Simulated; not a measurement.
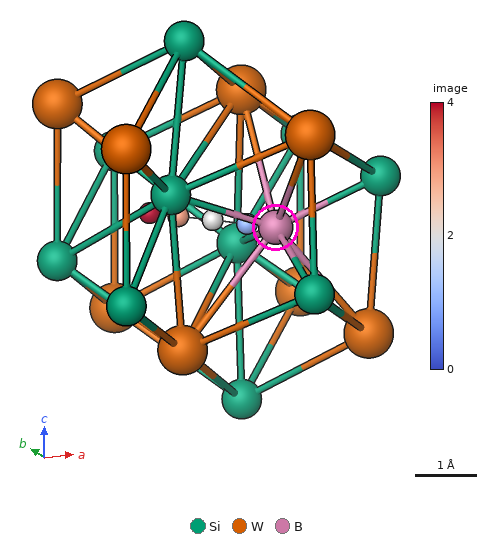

A search for the minimum-energy path of a defect cell of composition Si₁₆BW₈ (25 atoms in the cell) by the nudged elastic band. Images are numbered from 0 (start) to 4 (end). The start is drawn whole; smaller spheres mark the moving atoms (B) in the later images, joined by lines and coloured by the number of the image. The picture is a ball-and-stick view of the atoms within 4.1 Å of the middle of the path, seen slightly off an axis. The moving atom is ringed, with any periodic copies. Bonds to atoms that aren't drawn are left out.

Level of theory: DFT PBE, scalar-relativistic, plane waves, PAW. Set-up: plane-wave cutoff 420 eV; k-point mesh 4 × 4 × 3; Gaussian smearing 0.1 eV; 3 movable images; climbing image.

Question: Describe the path and its energy.

Answer: The B atom travels furthest, 2.28 Å from end to end, along [−1 1 0], on a straight line. At the highest image its nearest neighbour (Si) is 1.78 Å away, against 1.97 Å at the start, and the surrounding atoms stand up to 0.30 Å off the mean of their end positions. Breaking: 2 B–Si (1.97 → 3.68 Å). Forming: 2 B–Si (3.68 → 1.97 Å). The barrier is about 2.36 eV in both directions, with image 2 at the top; the ends have the same energy. The band converged in 6 iterations. The largest component of the band force went from 11 to 0.016 eV/Å. The climbing image converged on the top of the path. Its curvatures weren't checked.

Limits of the set-up: the periodic images lie only 6.5 Å apart, so the values are limited by the cell's size.

Cost: 6.4 min on 4 threads of Intel(R) Xeon(R) Platinum 8488C (Sapphire Rapids), with other jobs on the host, peak memory 3.2 GiB.
